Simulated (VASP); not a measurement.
**Electronic-structure run of WSe2 (part 1 of 2)**

WSe2 (slab, 6 atoms in the cell), computed with Kohn-Sham DFT of a periodic cell, PBE with D3(BJ), VASP PAW PBE potentials, recommended, no spin polarisation (VASP 6.6.1).

The structure derives from an entry of the Crystallography Open Database.

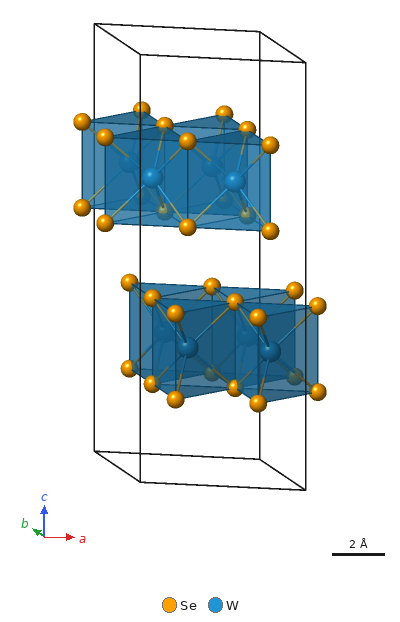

**Figure 1.** The structure as given in the input (polyhedral view of the 2 × 2 repeat of the cell, with the vacuum cut short, seen slightly off an axis; polyhedra are completed across the faces of the cell).

**Results in brief**

```tsv
quantity	value
outcome	converged
electrons treated	52
free energy	−45.5771 eV
dispersion energy	−2.4174 eV
Fermi energy of the self-consistent step	0.504 eV
gap on the k-point mesh	1.28 eV
gap on the band path	1.26 eV
largest force (length of the vector)	0.005 eV/Å
hardware	4 threads of AMD EPYC (Zen 3), 1656 GiB of memory available, shared host
wall time	4.4 min (CPU time 17 min)
peak memory	0.5 GiB
```

**Notes**

Spin–orbit coupling is left out, which matters for W.

**INCAR**
```
SYSTEM = WSe2
  PREC = Accurate
  ENCUT = 520
  EDIFF = 1E-7
  ISMEAR = 0
  SIGMA = 0.03
  LREAL = .False.
  LASPH = .True.
  NELM = 80
  ALGO = Normal
  ISIF = 2
  LWAVE = .False.
  LCHARG = .False.
  LMAXMIX = 4
  LDIPOL = .True.
  IDIPOL = 3
  DIPOL = 0.5 0.5 0.500
  GGA = PE
  IVDW = 12
  NBANDS = 35
  LVHAR = .True.
  LVACPOTAV = .True.
  KPAR = 4
```

**KPOINTS**
```
Automatic mesh
0
Gamma
  12 12 1
  0 0 0
```

**KPOINTS_OPT**
```
explicit points
67
Reciprocal
 0.0000000000  0.0000000000  0.0000000000 1
 0.0357142900  0.0000000000  0.0000000000 1
 0.0714285700  0.0000000000  0.0000000000 1
 0.1071428600  0.0000000000  0.0000000000 1
 0.1428571400  0.0000000000  0.0000000000 1
 0.1785714300  0.0000000000  0.0000000000 1
 0.2142857100  0.0000000000  0.0000000000 1
 0.2500000000  0.0000000000  0.0000000000 1
 0.2857142900  0.0000000000  0.0000000000 1
 0.3214285700  0.0000000000  0.0000000000 1
 0.3571428600  0.0000000000  0.0000000000 1
 0.3928571400  0.0000000000  0.0000000000 1
 0.4285714300  0.0000000000  0.0000000000 1
 0.4642857100  0.0000000000  0.0000000000 1
 0.5000000000  0.0000000000  0.0000000000 1
 0.4791666700  0.0416666700  0.0000000000 1
 0.4583333300  0.0833333300  0.0000000000 1
 0.4375000000  0.1250000000  0.0000000000 1
 0.4166666700  0.1666666700  0.0000000000 1
 0.3958333300  0.2083333300  0.0000000000 1
 0.3750000000  0.2500000000  0.0000000000 1
 0.3541666700  0.2916666700  0.0000000000 1
 0.3333333300  0.3333333300  0.0000000000 1
 0.3137254900  0.3137254900  0.0000000000 1
 0.2941176500  0.2941176500  0.0000000000 1
 0.2745098000  0.2745098000  0.0000000000 1
 0.2549019600  0.2549019600  0.0000000000 1
 0.2352941200  0.2352941200  0.0000000000 1
 0.2156862700  0.2156862700  0.0000000000 1
 0.1960784300  0.1960784300  0.0000000000 1
 0.1764705900  0.1764705900  0.0000000000 1
 0.1568627500  0.1568627500  0.0000000000 1
 0.1372549000  0.1372549000  0.0000000000 1
 0.1176470600  0.1176470600  0.0000000000 1
 0.0980392200  0.0980392200  0.0000000000 1
 0.0784313700  0.0784313700  0.0000000000 1
 0.0588235300  0.0588235300  0.0000000000 1
 0.0392156900  0.0392156900  0.0000000000 1
 0.0196078400  0.0196078400  0.0000000000 1
 0.0000000000  0.0000000000  0.0000000000 1
 0.0000000000  0.0000000000  0.0000000000 1
 0.0062834400 -0.0031417200  0.0000000000 1
-0.0062834400  0.0031417200  0.0000000000 1
 0.0183266900 -0.0091633500  0.0000000000 1
-0.0183266900  0.0091633500  0.0000000000 1
-0.0000000000  0.0054416200  0.0000000000 1
 0.0000000000 -0.0054416200  0.0000000000 1
-0.0000000000  0.0158713800  0.0000000000 1
 0.0000000000 -0.0158713800  0.0000000000 1
 0.5000000000  0.0000000000  0.0000000000 1
 0.5062834400 -0.0031417200  0.0000000000 1
 0.4937165600  0.0031417200  0.0000000000 1
 0.5183266900 -0.0091633500  0.0000000000 1
 0.4816733100  0.0091633500  0.0000000000 1
 0.5000000000  0.0054416200  0.0000000000 1
 0.5000000000 -0.0054416200  0.0000000000 1
 0.5000000000  0.0158713800  0.0000000000 1
 0.5000000000 -0.0158713800  0.0000000000 1
 0.3333333300  0.3333333300  0.0000000000 1
 0.3396167700  0.3301916100  0.0000000000 1
 0.3270498900  0.3364750500  0.0000000000 1
 0.3516600200  0.3241699800  0.0000000000 1
 0.3150066400  0.3424966800  0.0000000000 1
 0.3333333300  0.3387749500  0.0000000000 1
 0.3333333300  0.3278917100  0.0000000000 1
 0.3333333300  0.3492047100  0.0000000000 1
 0.3333333300  0.3174619500  0.0000000000 1
```

**POSCAR**
```
WSe2                                    
1.0
    3.2843558668      0.0000000000      0.0000000000
   -1.6421779335      2.8443356173      0.0000000000
    0.0000000000      0.0000000000     27.8312600000
  Se              W             
     4     2
Direct
     0.3333333300000021    0.6666666699999979    0.3242880108040018
     0.3333333300000021    0.6666666699999979    0.4454742842781916
     0.6666666699999979    0.3333333300000021    0.5545257157218084
     0.6666666699999979    0.3333333300000021    0.6757119891959982
     0.6666666699999979    0.3333333300000021    0.3848919392514666
     0.3333333300000021    0.6666666699999979    0.6151080607485334
```

Launch command:
```bash
cat potpaw_PBE.64/Se/POTCAR potpaw_PBE.64/W_sv/POTCAR > POTCAR
mpirun -np 4 vasp_std > vasp.out
```

**OSZICAR**
```
N       E                     dE             d eps       ncg     rms          rms(c)
DAV:   1     0.456346966892E+03    0.45635E+03   -0.26958E+04  1594   0.127E+03
DAV:   2    -0.107296123943E+02   -0.46708E+03   -0.45299E+03  1697   0.314E+02
DAV:   3    -0.440908692100E+02   -0.33361E+02   -0.32939E+02  1652   0.804E+01
DAV:   4    -0.450797189589E+02   -0.98885E+00   -0.98201E+00  1670   0.146E+01
DAV:   5    -0.451026563288E+02   -0.22937E-01   -0.22894E-01  1630   0.234E+00    0.297E+01
DAV:   6    -0.435749628990E+02    0.15277E+01   -0.60476E+00  1475   0.161E+01    0.105E+01
DAV:   7    -0.433767324344E+02    0.19823E+00   -0.31472E+00  1427   0.848E+00    0.551E+00
DAV:   8    -0.431606427807E+02    0.21609E+00   -0.46239E-01  1481   0.465E+00    0.128E+00
DAV:   9    -0.431629428517E+02   -0.23001E-02   -0.77817E-02  1611   0.131E+00    0.102E+00
DAV:  10    -0.431595993725E+02    0.33435E-02   -0.14706E-02  1558   0.831E-01    0.958E-02
[... 47 further cycles ...]
DAV:   1     0.106228471763E+05   -0.25262E+05      860
DAV:   2     0.598017196770E+04   -0.46427E+04      921
DAV:   3     0.569957419004E+04   -0.28060E+03      871
DAV:   4     0.569325883818E+04   -0.63154E+01      888
DAV:   5     0.569313607418E+04   -0.12276E+00      837
DAV:   6     0.569313200054E+04   -0.40736E-02      885
DAV:   7     0.569313183704E+04   -0.16350E-03      877
DAV:   8     0.569313183013E+04   -0.69101E-05      872
DAV:   9     0.569313182972E+04   -0.40171E-06      741
DAV:  10     0.569313182971E+04   -0.14119E-07      576
```

**Parts of OUTCAR**
```
SYSTEM = WSe2
   PREC = Accurate
   ENCUT = 520
   EDIFF = 1E-7
   ISMEAR = 0
   LREAL = .False.
   LASPH = .True.
   NELM = 80
   ISIF = 2
   GGA = PE
   IVDW = 12
 IVDW          = 12
 VDW_S6        =  1.00000000  s6, scaling of the dipole-dipole dispersion
 VDW_S8        =  0.78750002  s8, scaling of the dipole-quadrupole dispersion
 VDW_A1        =  0.42890000  a1, scaling of the critical radii
 VDW_A2        =  4.44070005  a2, offset of the critical radii
 VDW_RADIUS    = 50.20216178  two-body interaction cutoff (in Angstroms)
 VDW_CNRADIUS  = 21.16708996  CN, coordination number cutoff (in Angstroms)

 ion  position               nearest neighbor table
   1  0.333  0.667  0.324-   5 2.54   5 2.54   5 2.54
   2  0.333  0.667  0.445-   5 2.54   5 2.54   5 2.54
   3  0.667  0.333  0.555-   6 2.54   6 2.54   6 2.54
   4  0.667  0.333  0.676-   6 2.54   6 2.54   6 2.54
   5  0.667  0.333  0.385-   2 2.54   2 2.54   2 2.54   1 2.54   1 2.54   1 2.54
   6  0.333  0.667  0.615-   3 2.54   3 2.54   3 2.54   4 2.54   4 2.54   4 2.54

  LATTYP: Found a hexagonal cell.
 ALAT       =     3.2843558668
 C/A-ratio  =     8.4738868529

  Lattice vectors:

 A1 = (   3.2843558668,   0.0000000000,   0.0000000000)
 A2 = (  -1.6421779335,   2.8443356173,   0.0000000000)
 A3 = (   0.0000000000,   0.0000000000,  27.8312600000)

Analysis of symmetry for initial positions (statically):
=====================================================================
 Subroutine PRICEL returns:
 Original cell was already a primitive cell.

 Routine SETGRP: Setting up the symmetry group for a
 hexagonal supercell.

 Subroutine GETGRP returns: Found 12 space group operations
 (whereof 12 operations were pure point group operations)
 out of a pool of 24 trial point group operations.

The static configuration has the point symmetry D_3d.

Analysis of symmetry for dynamics (positions and initial velocities):
=====================================================================
 Subroutine PRICEL returns:
 Original cell was already a primitive cell.

 Routine SETGRP: Setting up the symmetry group for a
 hexagonal supercell.

 Subroutine GETGRP returns: Found 12 space group operations
 (whereof 12 operations were pure point group operations)
 out of a pool of 24 trial point group operations.

The dynamic configuration has the point symmetry D_3d.

 Subroutine INISYM returns: Found 12 space group operations
 (whereof 12 operations are pure point group operations),
 and found     1 'primitive' translations

----------------------------------------------------------------------------------------

                                     Primitive cell

  volume of cell :     259.9944

  direct lattice vectors                    reciprocal lattice vectors
     3.284355867  0.000000000  0.000000000     0.304473705  0.175787976  0.000000000
    -1.642177933  2.844335617  0.000000000     0.000000000  0.351575951  0.000000000
     0.000000000  0.000000000 27.831260000     0.000000000  0.000000000  0.035930820

  length of vectors
     3.284355867  3.284355868 27.831260000     0.351575951  0.351575951  0.035930820

  position of ions in fractional coordinates (direct lattice)
     0.333333330  0.666666670  0.324288011
     0.333333330  0.666666670  0.445474284
     0.666666670  0.333333330  0.554525716
     0.666666670  0.333333330  0.675711989
     0.666666670  0.333333330  0.384891939
     0.333333330  0.666666670  0.615108061

  ion indices of the primitive-cell ions
   primitive index   ion index
                 1           1
                 2           2
                 3           3
                 4           4
                 5           5
                 6           6

----------------------------------------------------------------------------------------

 KPOINTS: Automatic mesh

Automatic generation of k-mesh.
 Grid dimensions read from file:
 generate k-points for:   12   12    1

 Generating k-lattice:

  Cartesian coordinates                     Fractional coordinates (reciprocal lattice)
     0.025372809  0.014648998  0.000000000     0.083333333  0.000000000  0.000000000
     0.000000000  0.029297996  0.000000000     0.000000000  0.083333333  0.000000000
     0.000000000  0.000000000  0.035930820     0.000000000  0.000000000  1.000000000

  Length of vectors
     0.029297996  0.029297996  0.035930820

  Shift w.r.t. Gamma in fractional coordinates (k-lattice)
     0.000000000  0.000000000  0.000000000

 Subroutine IBZKPT returns following result:
 ===========================================

 Found     19 irreducible k-points:

 Following reciprocal coordinates:
            Coordinates               Weight
  0.000000  0.000000  0.000000      1.000000
  0.083333 -0.000000  0.000000      6.000000
  0.166667 -0.000000  0.000000      6.000000
  0.250000 -0.000000  0.000000      6.000000
  0.333333 -0.000000  0.000000      6.000000
  0.416667 -0.000000  0.000000      6.000000
  0.500000 -0.000000  0.000000      3.000000
  0.083333  0.083333  0.000000      6.000000
  0.166667  0.083333  0.000000     12.000000
  0.250000  0.083333  0.000000     12.000000
  0.333333  0.083333  0.000000     12.000000
  0.416667  0.083333  0.000000     12.000000
  0.166667  0.166667  0.000000      6.000000
  0.250000  0.166667  0.000000     12.000000
  0.333333  0.166667  0.000000     12.000000
  0.416667  0.166667  0.000000      6.000000
  0.250000  0.250000  0.000000      6.000000
  0.333333  0.250000  0.000000     12.000000
  0.333333  0.333333  0.000000      2.000000
```
